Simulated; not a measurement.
System: SrTiO$_{3}$.

The calculation's input:

```
crystal:
  lattice:
    - [3.91270131, 0.0, 0.0]
    - [0.0, 3.91270131, 0.0]
    - [0.0, 0.0, 3.91270131]
  atoms:
    - { symbol: Sr, position: [0.0, 0.0, 0.0] }
    - { symbol: Ti, position: [0.5, 0.5, 0.5] }
    - { symbol: O, position: [0.5, 0.0, 0.5] }
    - { symbol: O, position: [0.5, 0.5, 0.0] }
    - { symbol: O, position: [0.0, 0.5, 0.5] }
kpoints:
  mp_grid: { grid: [6, 6, 6] }
hamiltonian:
  xc: pbe
scf:
  occupations: { method: fermi_dirac, width: 0.02 }
relax:
  f_tol: 0.005
  cell: {}
output:
  write_density: true
  write_potential: true
  elf: true
  volumetric_format: npy
```

Launched as:

```sh
dft run input.yaml --threads 4 --pin off --max-ram 5529MiB --backend cpu --events-out ev --progress --plain --runs-dir out
```

Below, planes, directions and counts refer to the conventional cell (a = 3.94 Å, b = 3.94 Å, c = 3.94 Å, α = 90.00°, β = 90.00°, γ = 90.00°).

The fields are those of the relaxed geometry.

Space group Pm-3m; a cell that goes back to a database of computed crystals (as listed there, or changed since), not necessarily the ambient phase; started from the database structure prototype, which need not be the ambient phase; computed without spin polarisation.

Computed with DFT, PBE, plane waves, PAW.

### Predict the valence pseudo-density and electron localisation function between the atoms.

Ti–O (1.97 Å): ρ is about 0.68 e/Å³ halfway; the ELF peaks at about 0.85 in the valence shell of O, 0.6 Å from its nucleus, and is about 0.20 at the midpoint: no shared electron pair shows on this line.
Sr–O (2.78 Å): ρ at the midpoint is about 0.14 e/Å³; the ELF is about 0.05 at the midpoint (a closed-shell, largely ionic contact).

### Does the calculation make it a metal, or give it a gap?

It is gapped, with a Kohn–Sham gap of 1.8 eV on the k-point mesh, an upper bound to the gap of this method.

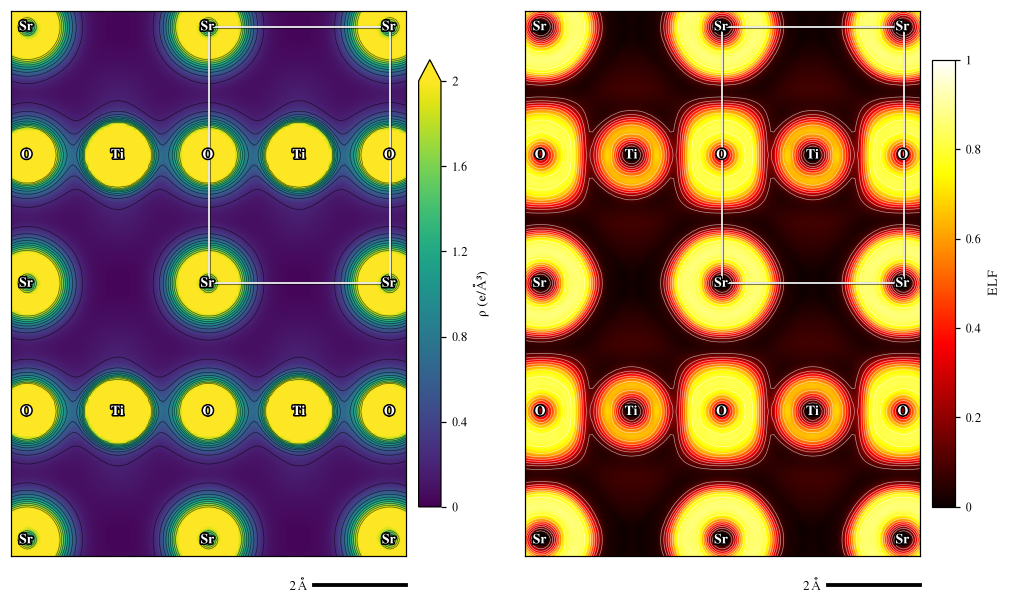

Computed valence pseudo-density and electron localisation function on the (11̄0) plane of the conventional cell, in this order. 

In a PAW calculation such maps are meaningful between the atoms, not at the nuclei.

Run time: the PBE relaxation behind this (5 atoms in its input) took 4.4 s of wall time on 4 threads of Arm Neoverse V1, with a peak memory of 0.38 GiB. The host was shared, so the time is rough. The program was a development build.
